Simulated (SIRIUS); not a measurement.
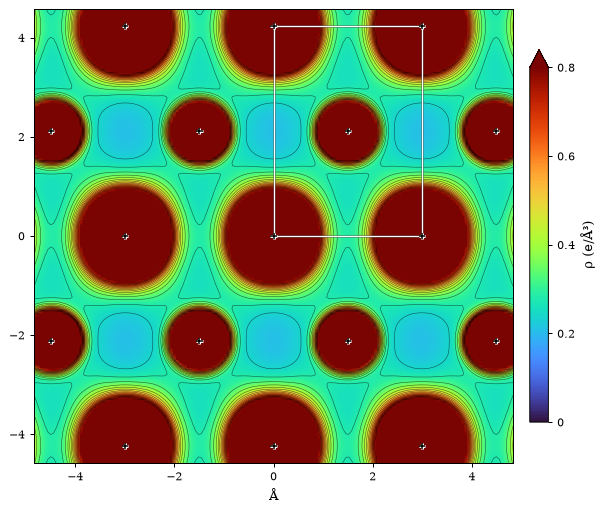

The total electron density on a plane through atoms (crosses mark nuclei in the plane).

Level of theory: Kohn-Sham DFT of a periodic cell, PBE, all-electron FP-LAPW in SIRIUS 7.12.0.

Candidates:
A. C, a = 2.46 Å, b = 2.46 Å, c = 8.52 Å, α = 90.00°, β = 90.00°, γ = 120.00°. Space group P6/mmm; a cell that goes back to a database of computed crystals (as listed there, or changed since), not necessarily the ambient phase.
B. CoSi$_{2}$, a = 5.36 Å, b = 5.36 Å, c = 5.36 Å, α = 90.00°, β = 90.00°, γ = 90.00°. Space group Fm-3m; spin-polarised.
C. AlRu, a = 2.99 Å, b = 2.99 Å, c = 2.99 Å, α = 90.00°, β = 90.00°, γ = 90.00°. Space group Pm-3m.

> Which system is this?

Candidate C: AlRu on the (11̄0) plane of the conventional cell, which holds Ru and Al. Al–Ru (2.59 Å): ρ is about 0.36 e/Å³ halfway, with its minimum of 0.28 e/Å³ about 0.9 Å from Al.

Wall times: PBE single point (2 runs, 2 atoms), 44 s to 3.4 min each; PBE band structure (3 atoms), 2.5 min. They ran on one thread of Arm Neoverse V1. The times give a sense of scale, and aren't a controlled comparison. The hosts were shared with other jobs, which can slow a run.
